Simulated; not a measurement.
## What a change does: single-point calculation on W₃N₄

System: W₃N₄ (7 atoms in the cell).
Method of the first run: DFT PBEsol, scalar-relativistic, plane waves, PAW, no spin polarisation.

The structure derives from an entry of the Crystallography Open Database. Text and figures count atoms from 1; the logs count them from 0 in places.

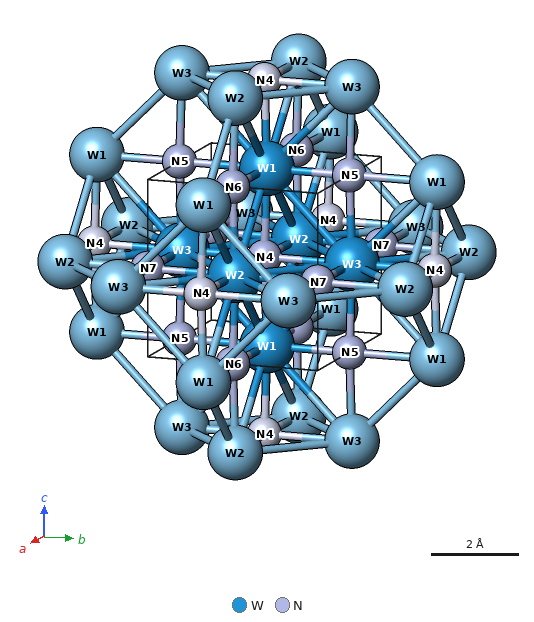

Fig. 1: The input geometry (ball-and-stick view of the cell of the calculation, seen slightly off an axis; neighbours outside the cell are drawn fainter; atoms are numbered from 1 in the order of the input). An atom can appear more than once, as a periodic image. Near neighbours in the periodic cell (some may lie outside the picture): W has 6 N at 2.03 to 2.15 Å and 8 W at 2.96 Å; N has 6 W at 2.03 to 2.15 Å; N has 4 W at 2.03 to 2.15 Å.

Input file, the first run:
```yaml
crystal:
  lattice:
    - [4.1798687708, 0.0, 0.0]
    - [0.0, 4.1798687708, 0.0]
    - [0.0, 0.0, 4.1798687708]
  atoms:
    - { symbol: W, position: [0.5, 0.5149526225, 0.0] }
    - { symbol: W, position: [0.0, 0.5149526225, 0.5] }
    - { symbol: W, position: [0.5, 0.0149526225, 0.5] }
    - { symbol: "N", position: [0.5, 0.5, 0.5] }
    - { symbol: "N", position: [0.5, 0.0, 0.0] }
    - { symbol: "N", position: [0.0, 0.5, 0.0] }
    - { symbol: "N", position: [0.0, 0.0, 0.5] }
basis:
  ecutwfc: 420
kpoints:
  mp_grid: { grid: [10, 10, 10] }
hamiltonian:
  xc: pbesol
scf:
  occupations: { method: gaussian, width: 0.15 }
output:
  forces: true
  stress: true
  eigenvalues: true
  write_density: true
  write_potential: true
  elf: true
  volumetric_format: npy
```

Command:
```bash
dft run input.yaml --threads 2 --pin off --max-ram 5120MiB --backend cpu --events-out ev --progress --plain --runs-dir out
```

Hardware: 2 threads of Intel Xeon @ 2.70GHz, 189 GiB of memory available, shared host.

Output, shortened to warnings, some set-up lines, iterations and results (the first run):
```
Basis set: ecut = 420 eV, 1365 PW (Γ), exchange–correlation on 60×60×60 points (8 copies of the dense FFT grid, shifted against one another)
Symmetry: 8 space group operations
k-points: 126 of 1000 (time reversal used)
Initial density: superposition of atomic densities (neutral atoms: chi_scale 0, normalization atom), corrected by the library's trained network
[...]
SCF iter   1: F=—  HF=-32285.236992 eV  |F-HF|=—  |Δ(HF+E_count)|=         —  Δρ=1.84e-2  dr2=2.46e-1  ethr=1.77e-3  ⟨swp⟩=6.5  Hψ=19934  notcnv=0
SCF iter   2: F=—  HF=-32285.229571 eV  |F-HF|=—  |Δ(HF+E_count)|=   7.42e-3  Δρ=1.73e-2  dr2=2.22e-1  ethr=3.97e-4  ⟨swp⟩=2.0  Hψ=8816  notcnv=0  defer=87
SCF iter   3: F=—  HF=-32285.183891 eV  |F-HF|=—  |Δ(HF+E_count)|=   4.57e-2  Δρ=1.54e-3  dr2=1.78e-3  ethr=3.59e-4  ⟨swp⟩=2.0  Hψ=7569  notcnv=0  defer=87
SCF iter   4: F=—  HF=-32285.183566 eV  |F-HF|=—  |Δ(HF+E_count)|=   3.26e-4  Δρ=2.64e-4  dr2=6.87e-5  ethr=2.88e-6  ⟨swp⟩=2.0  Hψ=7158  notcnv=0  defer=68
SCF iter   5: F=—  HF=-32285.183751 eV  |F-HF|=—  |Δ(HF+E_count)|=   1.86e-4  Δρ=8.77e-5  dr2=9.27e-6  ethr=1.11e-7  ⟨swp⟩=2.4  Hψ=8708  notcnv=0  defer=42
SCF iter   6: F=—  HF=-32285.183749 eV  |F-HF|=—  |Δ(HF+E_count)|=   2.58e-6  Δρ=1.78e-5  dr2=1.35e-7  ethr=1.49e-8  ⟨swp⟩=2.1  Hψ=7836  notcnv=0  defer=42
SCF iter   7: F=-32285.183749 eV  HF=-32285.183749 eV  |F-HF|=2.48e-9  |Δ(HF+E_count)|=  8.08e-10  Δρ=5.57e-6  dr2=8.64e-9  ethr=1.61e-10  ⟨swp⟩=15.0  Hψ=37097  notcnv=0
SCF 1 converged in 7 iterations: F = -32285.183749 eV  dr2 = 8.64e-9
SCF converged after 7 iterations
Free energy (F): -32285.183749 eV
Harris-Foulkes:  -32285.183749 eV  (|F-HF|=2.48e-9)
Internal energy: -32285.153454 eV  (E = F + TS)
E sigma→0 (E₀):  -32285.168602 eV
Entropy (-TS):   -0.030294 eV (-4.328 meV/atom)
Fermi energy:    19.253606 eV
--- Per-component energies (eV) ---
  E_band       = -272.735092
  E_kinetic    = 1882.254089
  E_local      = -2924.200146  (includes V_loc(G=0)·N_el)
  E_nonlocal   = 190.036976
  E_hartree    = 1029.454957
  E_xc         = -1035.277666
  E_vxc        = -1021.957726  (∫ρ·V_xc dr)
  E_paw        = -25797.759338  (= ΣΔE_a)
  E_vpaw       = -457.778347  (= ΣTr[D̂ρ^β])
  E_aug_tail   = 0.000329  (compensation charges beyond the density's cutoff)
  E_ewald      = -5630.440426
  E_core_change = 0.777772  (= ΣΔE_core)
  E_smearing   = -0.030294  (= −TS)
  E_closure    = 0.000000  (closes the sum)
  Σ components = -32285.183749   (vs F -32285.183749, Δ=0.00e0)
--- Forces (eV/Å), atoms counted from 1 ---
  atom   1  W     -0.00000000    -0.46652161     0.00000000
  atom   2  W      0.00000000    -0.46652161     0.00000000
  atom   3  W     -0.00000000    -0.39200793     0.00000000
  atom   4  N      0.00000000     0.30490861     0.00000000
  atom   5  N      0.00000000     0.36921644     0.00000000
  atom   6  N     -0.00000000     0.28170530     0.00000000
  atom   7  N      0.00000000     0.36921644     0.00000000
  max |Σ_I F_I| component: 4.36e-6 eV/Å
--- Stress (GPa, compression-positive) ---
       -0.123668       0.000000       0.000000
        0.000000       1.971461       0.000000
        0.000000       0.000000      -0.123668
  P = ⅓ Tr σ = 0.5747 GPa (5.747 kbar)
```

For the second run the input was changed thus:
```diff
+  dispersion: d3bjatm
-  write_density: true
-  write_potential: true
-  elf: true
-  volumetric_format: npy
```

What does this change do to the results?

The total energies belong to different models, so their difference says nothing on which is more stable or more accurate. The pressure goes from 0.57 to −3.84 GPa. The dispersion correction adds attraction between all atoms, which pulls the cell inwards and lowers the pressure. The number of SCF iterations is the same.

Output, shortened to warnings, some set-up lines, iterations and results (the second run):
```
Basis set: ecut = 420 eV, 1365 PW (Γ), exchange–correlation on 60×60×60 points (8 copies of the dense FFT grid, shifted against one another)
Symmetry: 8 space group operations
k-points: 126 of 1000 (time reversal used)
Initial density: superposition of atomic densities (neutral atoms: chi_scale 0, normalization atom), corrected by the library's trained network
[...]
SCF iter   1: F=—  HF=-32287.512145 eV  |F-HF|=—  |Δ(HF+E_count)|=         —  Δρ=1.84e-2  dr2=2.46e-1  ethr=1.77e-3  ⟨swp⟩=6.5  Hψ=19934  notcnv=0
SCF iter   2: F=—  HF=-32287.504725 eV  |F-HF|=—  |Δ(HF+E_count)|=   7.42e-3  Δρ=1.73e-2  dr2=2.22e-1  ethr=3.97e-4  ⟨swp⟩=2.0  Hψ=8816  notcnv=0  defer=87
SCF iter   3: F=—  HF=-32287.459045 eV  |F-HF|=—  |Δ(HF+E_count)|=   4.57e-2  Δρ=1.54e-3  dr2=1.78e-3  ethr=3.59e-4  ⟨swp⟩=2.0  Hψ=7569  notcnv=0  defer=87
SCF iter   4: F=—  HF=-32287.458719 eV  |F-HF|=—  |Δ(HF+E_count)|=   3.26e-4  Δρ=2.64e-4  dr2=6.87e-5  ethr=2.88e-6  ⟨swp⟩=2.0  Hψ=7158  notcnv=0  defer=68
SCF iter   5: F=—  HF=-32287.458905 eV  |F-HF|=—  |Δ(HF+E_count)|=   1.86e-4  Δρ=8.77e-5  dr2=9.27e-6  ethr=1.11e-7  ⟨swp⟩=2.4  Hψ=8708  notcnv=0  defer=42
SCF iter   6: F=—  HF=-32287.458902 eV  |F-HF|=—  |Δ(HF+E_count)|=   2.58e-6  Δρ=1.78e-5  dr2=1.35e-7  ethr=1.49e-8  ⟨swp⟩=2.1  Hψ=7836  notcnv=0  defer=42
SCF iter   7: F=-32287.458902 eV  HF=-32287.458902 eV  |F-HF|=2.49e-9  |Δ(HF+E_count)|=  7.93e-10  Δρ=5.57e-6  dr2=8.64e-9  ethr=1.61e-10  ⟨swp⟩=10.0  Hψ=20496  notcnv=0
SCF 1 converged in 7 iterations: F = -32287.458902 eV  dr2 = 8.64e-9
SCF converged after 7 iterations
Free energy (F): -32287.458902 eV
Harris-Foulkes:  -32287.458902 eV  (|F-HF|=2.49e-9)
Internal energy: -32287.428608 eV  (E = F + TS)
E sigma→0 (E₀):  -32287.443755 eV
Entropy (-TS):   -0.030294 eV (-4.328 meV/atom)
Fermi energy:    19.253606 eV
--- Per-component energies (eV) ---
  E_band       = -272.735092
  E_kinetic    = 1882.254089
  E_local      = -2924.200145  (includes V_loc(G=0)·N_el)
  E_nonlocal   = 190.036976
  E_hartree    = 1029.454956
  E_xc         = -1035.277666
  E_vxc        = -1021.957726  (∫ρ·V_xc dr)
  E_paw        = -25797.759338  (= ΣΔE_a)
  E_vpaw       = -457.778347  (= ΣTr[D̂ρ^β])
  E_aug_tail   = 0.000329  (compensation charges beyond the density's cutoff)
  E_ewald      = -5630.440426
  E_disp       = -2.275154  (pairwise vdW)
  E_core_change = 0.777772  (= ΣΔE_core)
  E_smearing   = -0.030294  (= −TS)
  E_closure    = 0.000000  (closes the sum)
  Σ components = -32287.458902   (vs F -32287.458902, Δ=0.00e0)
--- Forces (eV/Å), atoms counted from 1 ---
  atom   1  W     -0.00000000    -0.46675195     0.00000000
  atom   2  W      0.00000000    -0.46675195     0.00000000
  atom   3  W     -0.00000000    -0.39225102     0.00000000
  atom   4  N      0.00000000     0.30505883     0.00000000
  atom   5  N      0.00000000     0.36939548     0.00000000
  atom   6  N     -0.00000000     0.28190211     0.00000000
  atom   7  N      0.00000000     0.36939548     0.00000000
  max |Σ_I F_I| component: 3.01e-6 eV/Å
--- Stress (GPa, compression-positive) ---
       -4.539769       0.000000       0.000000
        0.000000      -2.444541       0.000000
        0.000000       0.000000      -4.539769
  P = ⅓ Tr σ = -3.8414 GPa (-38.414 kbar)
```

The two runs side by side:

| quantity | the first run | the second run |
| --- | --- | --- |
| outcome | converged | converged |
| free energy per atom (eV) | −4612.1691 | −4612.4941 |
| energy per atom, smearing taken to zero (eV) | −4612.1669 | −4612.4920 |
| gap on the mesh (eV) | 0.00 | 0.00 |
| pressure (GPa) | 0.57 | −3.84 |
| largest force (eV/Å) | 0.467 | 0.467 |
| SCF iterations | 7 | 7 |
| irreducible k-points | 126 | 126 |
| plane waves at Γ | 1365 | 1365 |
| wall time (shared host) | 18 s | 13 s |

For both runs: Spin–orbit coupling is left out, which matters for W.
